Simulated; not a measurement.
# Two runs on PtS

System: PtS (P4₂/mmc, 4 atoms in the cell).
Method of run 1: Kohn-Sham DFT of a periodic cell, BLYP with D3(BJ), built-in PAW, no spin polarisation.

The structure derives from a Materials Project entry. Text and figures count atoms from 1; the logs count them from 0 in places.

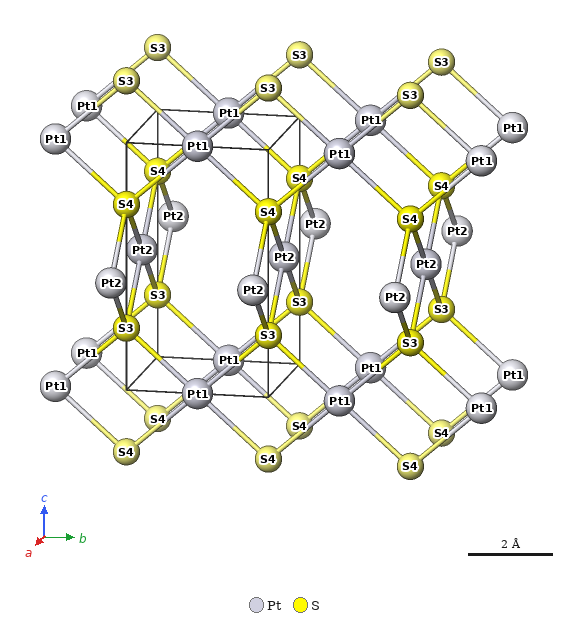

The structure as given in the input (ball-and-stick view of the cell of the calculation, repeated 1 × 2 × 1, seen slightly off an axis; neighbours outside the cell are drawn fainter; atoms are numbered from 1 in the order of the input). An atom can appear more than once, as a periodic image. Near neighbours in the periodic cell (some may lie outside the picture): Pt has 4 S at 2.32 Å; S has 4 Pt at 2.32 Å.

## Input, run 1
```yaml
crystal:
  lattice:
    - [3.49446173, 0.0, 0.0]
    - [0.0, 3.49446173, 0.0]
    - [0.0, 0.0, 6.11629389]
  atoms:
    - { symbol: Pt, position: [0.0, 0.5, 0.0] }
    - { symbol: Pt, position: [0.5, 0.0, 0.5] }
    - { symbol: S, position: [0.0, 0.0, 0.25] }
    - { symbol: S, position: [0.0, 0.0, 0.75] }
hamiltonian:
  xc: blyp
  pseudopotentials: { kind: paw }
  dispersion: d3bj
kpoints:
  mp_grid: { grid: [8, 8, 5] }
scf:
  occupations: { method: fermi_dirac, width: 0.05 }
output:
  forces: true
  stress: true
  eigenvalues: true
relax:
  f_tol: 0.01
  max_steps: 40
  cell: { stress_tol: 0.05 }
```

Launched with:
```bash
dft run input.yaml --threads 2 --pin off --max-ram 5632MiB --backend cpu --events-out ev --progress --plain --runs-dir out
```

Hardware: 2 threads of Intel Xeon @ 2.50GHz (Skylake/Cascade Lake), 189 GiB of memory available, shared host.

## Output, shortened to warnings, some set-up lines, iterations and results (run 1)
```
Basis set: ecut = 420 eV, 1449 PW (Γ), exchange–correlation on 48×48×90 points (8 copies of the dense FFT grid, shifted against one another)
Symmetry: 16 space group operations
k-points: 45 of 320
Initial density: superposition of atomic densities (neutral atoms: chi_scale 0, normalization atom), corrected by the library's trained network
[...]
SCF iter   1: F=—  HF=-26917.255278 eV  |F-HF|=—  |Δ(HF+E_count)|=         —  Δρ=8.04e-3  dr2=4.35e-2  ethr=1.77e-3  ⟨swp⟩=5.8  Hψ=5547  notcnv=0
SCF iter   2: F=—  HF=-26917.242587 eV  |F-HF|=—  |Δ(HF+E_count)|=   1.27e-2  Δρ=2.93e-3  dr2=8.20e-3  ethr=9.06e-5  ⟨swp⟩=2.0  Hψ=2589  notcnv=0  defer=21
SCF iter   3: F=—  HF=-26917.241441 eV  |F-HF|=—  |Δ(HF+E_count)|=   1.15e-3  Δρ=2.20e-3  dr2=3.71e-3  ethr=1.71e-5  ⟨swp⟩=2.0  Hψ=2024  notcnv=0  defer=21
SCF iter   4: F=—  HF=-26917.240564 eV  |F-HF|=—  |Δ(HF+E_count)|=   8.77e-4  Δρ=5.34e-4  dr2=1.36e-4  ethr=7.74e-6  ⟨swp⟩=2.0  Hψ=1916  notcnv=0  defer=21
SCF iter   5: F=—  HF=-26917.240544 eV  |F-HF|=—  |Δ(HF+E_count)|=   1.99e-5  Δρ=8.38e-5  dr2=1.61e-6  ethr=2.83e-7  ⟨swp⟩=2.4  Hψ=1917  notcnv=0  defer=21
[... 20 lines ...]
SCF iter   4: F=—  HF=-26917.249487 eV  |F-HF|=—  |Δ(HF+E_count)|=   4.34e-9  Δρ=5.03e-7  dr2=1.12e-10  ethr=2.14e-12  ⟨swp⟩=2.0  Hψ=2009  notcnv=0
SCF iter   5: F=—  HF=-26917.249487 eV  |F-HF|=—  |Δ(HF+E_count)|=  1.56e-10  Δρ=4.62e-7  dr2=2.29e-10  ethr=1.00e-12  ⟨swp⟩=5.2  Hψ=4914  notcnv=0
SCF iter   6: F=-26917.249487 eV  HF=-26917.249487 eV  |F-HF|=2.91e-11  |Δ(HF+E_count)|=  4.00e-11  Δρ=1.41e-7  dr2=1.84e-11  ethr=1.00e-12  ⟨swp⟩=3.0  Hψ=4565  notcnv=0
SCF 4 converged in 6 iterations: F = -26917.249487 eV  dr2 = 1.84e-11
relax step   4: F+E_penalty+E_count = -26917.24948665 eV  Δ(F+E_penalty+E_count) = -9.362e-5 eV  max|allowed force component| = 1.110e-16 eV/Å  Δτ_max = 0.0000 Å  P = -0.035 …
basis re-selected at this cell: Δ(F+E_penalty+E_count) = -9.362e-5 eV, ΔP = -0.001 GPa vs the last step (what re-selecting the basis moved, of the pressure what is left beyond the Pulay correction that the steps carried, after the strain that the cell walked since its last selection, with what the …
SCF converged after 6 iterations
Free energy (F): -26917.249487 eV
Harris-Foulkes:  -26917.249487 eV  (|F-HF|=2.91e-11)
Internal energy: -26917.249224 eV  (E = F + TS)
E sigma→0 (E₀):  -26917.249355 eV
Entropy (-TS):   -0.000263 eV (-0.066 meV/atom)
Fermi energy:    12.895337 eV
--- Per-component energies (eV) ---
  E_band       = -565.967846
  E_kinetic    = 1498.363650
  E_local      = -4867.786610  (includes V_loc(G=0)·N_el)
  E_nonlocal   = 453.786917
  E_hartree    = 1852.267302
  E_xc         = -710.678387
  E_vxc        = -768.676803  (∫ρ·V_xc dr)
  E_paw        = -20180.236108  (= ΣΔE_a)
  E_vpaw       = -586.189625  (= ΣTr[D̂ρ^β])
  E_aug_tail   = 0.000340  (compensation charges beyond the density's cutoff)
  E_ewald      = -4959.106462
  E_disp       = -4.174350  (pairwise vdW)
  E_core_change = 0.314483  (= ΣΔE_core)
  E_smearing   = -0.000263  (= −TS)
  E_closure    = 0.000000  (closes the sum)
  Σ components = -26917.249487   (vs F -26917.249487, Δ=0.00e0)
--- Forces (eV/Å), atoms counted from 1 ---
  atom   1  Pt    -0.00000000     0.00000000     0.00000000
  atom   2  Pt    -0.00000000    -0.00000000     0.00000000
  atom   3  S     -0.00000000     0.00000000     0.00000000
  atom   4  S      0.00000000     0.00000000    -0.00000000
  max |Σ_I F_I| component: 1.11e-28 eV/Å
--- Stress (GPa, compression-positive) ---
       -0.032613      -0.000000      -0.000000
       -0.000000      -0.032613      -0.000000
       -0.000000      -0.000000      -0.039921
  P = ⅓ Tr σ = -0.0350 GPa (-0.350 kbar)
--- Relaxed structure (3 steps of the walk, 3 accepted, 1 SCFs on fresh bases) ---
  F+E_penalty+E_count = -26917.24948665 eV   max|allowed force component| = 1.110e-16 eV/Å   (the final SCF, on the basis selected at the relaxed cell)
  cell:  # Å, volume = 74.8029 Å³
    - [3.472406185396454, -3.9952547400246974e-35, 0.0]
    - [-3.9952547400246974e-35, 3.472406185396454, 0.0]
    - [0.0, 0.0, 6.203792307135272]
  atoms:
    - { symbol: Pt, position: [4.271317937426969e-34, 0.49999999999999994, 0.0] }
[...]
```

Run 2 used a changed input.

## The two runs side by side

| quantity | run 1 | run 2 |
| --- | --- | --- |
| outcome | converged | converged |
| free energy per atom (eV) | −6729.3124 | −6729.2161 |
| gap on the mesh (eV) | 0.37 | 0.35 |
| pressure (GPa) | −0.04 | −0.03 |
| volume per atom (Å³) | 18.70 | 18.89 |
| largest force (eV/Å) | 0.000 | 0.000 |
| SCF iterations | 22 | 22 |
| irreducible k-points | 45 | 45 |
| wall time (shared host) | 20 s | 22 s |

What was changed in the input?

The change (lines with − go, lines with + come):
```diff
-  dispersion: d3bj
+  dispersion: d4
```

The total energies belong to different models, so their difference says nothing on which is more stable or more accurate. The volume per atom goes from 18.70 to 18.89 Å³. The number of SCF iterations is the same.

## Output, shortened to warnings, some set-up lines, iterations and results (run 2)
```
Basis set: ecut = 420 eV, 1449 PW (Γ), exchange–correlation on 48×48×90 points (8 copies of the dense FFT grid, shifted against one another)
Symmetry: 16 space group operations
k-points: 45 of 320
Initial density: superposition of atomic densities (neutral atoms: chi_scale 0, normalization atom), corrected by the library's trained network
[...]
SCF iter   1: F=—  HF=-26916.866953 eV  |F-HF|=—  |Δ(HF+E_count)|=         —  Δρ=8.04e-3  dr2=4.35e-2  ethr=1.77e-3  ⟨swp⟩=5.8  Hψ=5547  notcnv=0
SCF iter   2: F=—  HF=-26916.854262 eV  |F-HF|=—  |Δ(HF+E_count)|=   1.27e-2  Δρ=2.93e-3  dr2=8.20e-3  ethr=9.06e-5  ⟨swp⟩=2.0  Hψ=2589  notcnv=0  defer=21
SCF iter   3: F=—  HF=-26916.853116 eV  |F-HF|=—  |Δ(HF+E_count)|=   1.15e-3  Δρ=2.20e-3  dr2=3.71e-3  ethr=1.71e-5  ⟨swp⟩=2.0  Hψ=2024  notcnv=0  defer=21
SCF iter   4: F=—  HF=-26916.852239 eV  |F-HF|=—  |Δ(HF+E_count)|=   8.77e-4  Δρ=5.34e-4  dr2=1.36e-4  ethr=7.74e-6  ⟨swp⟩=2.0  Hψ=1916  notcnv=0  defer=21
SCF iter   5: F=—  HF=-26916.852219 eV  |F-HF|=—  |Δ(HF+E_count)|=   1.99e-5  Δρ=8.38e-5  dr2=1.61e-6  ethr=2.83e-7  ⟨swp⟩=2.4  Hψ=1917  notcnv=0  defer=21
[... 20 lines ...]
SCF iter   4: F=—  HF=-26916.864540 eV  |F-HF|=—  |Δ(HF+E_count)|=   1.54e-8  Δρ=1.88e-6  dr2=1.99e-9  ethr=4.15e-11  ⟨swp⟩=2.0  Hψ=1937  notcnv=0
SCF iter   5: F=—  HF=-26916.864540 eV  |F-HF|=—  |Δ(HF+E_count)|=   8.00e-9  Δρ=5.36e-7  dr2=7.58e-11  ethr=4.15e-12  ⟨swp⟩=2.4  Hψ=2061  notcnv=0
SCF iter   6: F=-26916.864540 eV  HF=-26916.864540 eV  |F-HF|=1.82e-11  |Δ(HF+E_count)|=  8.11e-10  Δρ=8.33e-8  dr2=1.78e-12  ethr=1.00e-12  ⟨swp⟩=4.0  Hψ=4377  notcnv=0
SCF 4 converged in 6 iterations: F = -26916.864540 eV  dr2 = 1.78e-12
relax step   4: F+E_penalty+E_count = -26916.86453965 eV  Δ(F+E_penalty+E_count) = -2.378e-4 eV  max|allowed force component| = 8.327e-17 eV/Å  Δτ_max = 0.0000 Å  P = -0.030 …
basis re-selected at this cell: Δ(F+E_penalty+E_count) = -2.378e-4 eV, ΔP = -0.002 GPa vs the last step (what re-selecting the basis moved, of the pressure what is left beyond the Pulay correction that the steps carried, after the strain that the cell walked since its last selection, with what the …
SCF converged after 6 iterations
Free energy (F): -26916.864540 eV
Harris-Foulkes:  -26916.864540 eV  (|F-HF|=1.82e-11)
Internal energy: -26916.864231 eV  (E = F + TS)
E sigma→0 (E₀):  -26916.864385 eV
Entropy (-TS):   -0.000309 eV (-0.077 meV/atom)
Fermi energy:    12.685102 eV
--- Per-component energies (eV) ---
  E_band       = -573.327374
  E_kinetic    = 1497.398297
  E_local      = -4894.446681  (includes V_loc(G=0)·N_el)
  E_nonlocal   = 453.806001
  E_hartree    = 1862.109223
  E_xc         = -710.334484
  E_vxc        = -768.206361  (∫ρ·V_xc dr)
  E_paw        = -20180.171411  (= ΣΔE_a)
  E_vpaw       = -586.097342  (= ΣTr[D̂ρ^β])
  E_aug_tail   = 0.000340  (compensation charges beyond the density's cutoff)
  E_ewald      = -4941.791872
  E_disp       = -3.748126  (pairwise vdW)
  E_core_change = 0.314483  (= ΣΔE_core)
  E_smearing   = -0.000309  (= −TS)
  E_closure    = -0.000000  (closes the sum)
  Σ components = -26916.864540   (vs F -26916.864540, Δ=0.00e0)
--- Forces (eV/Å), atoms counted from 1 ---
  atom   1  Pt     0.00000000     0.00000000     0.00000000
  atom   2  Pt    -0.00000000    -0.00000000     0.00000000
  atom   3  S      0.00000000     0.00000000    -0.00000000
  atom   4  S      0.00000000     0.00000000     0.00000000
  max |Σ_I F_I| component: 4.89e-29 eV/Å
--- Stress (GPa, compression-positive) ---
       -0.035693       0.000000       0.000000
        0.000000      -0.035693       0.000000
        0.000000       0.000000      -0.019736
  P = ⅓ Tr σ = -0.0304 GPa (-0.304 kbar)
--- Relaxed structure (3 steps of the walk, 3 accepted, 1 SCFs on fresh bases) ---
  F+E_penalty+E_count = -26916.86453965 eV   max|allowed force component| = 8.327e-17 eV/Å   (the final SCF, on the basis selected at the relaxed cell)
  cell:  # Å, volume = 75.5464 Å³
    - [3.489642652380819, -3.9952547400246974e-35, 0.0]
    - [-3.9952547400246974e-35, 3.489642652380819, 0.0]
    - [0.0, 0.0, 6.203714835215066]
  atoms:
[...]
```

For both runs: Points of doubt noted for this run: forces on files of another functional. Spin–orbit coupling is left out, which matters for Pt.
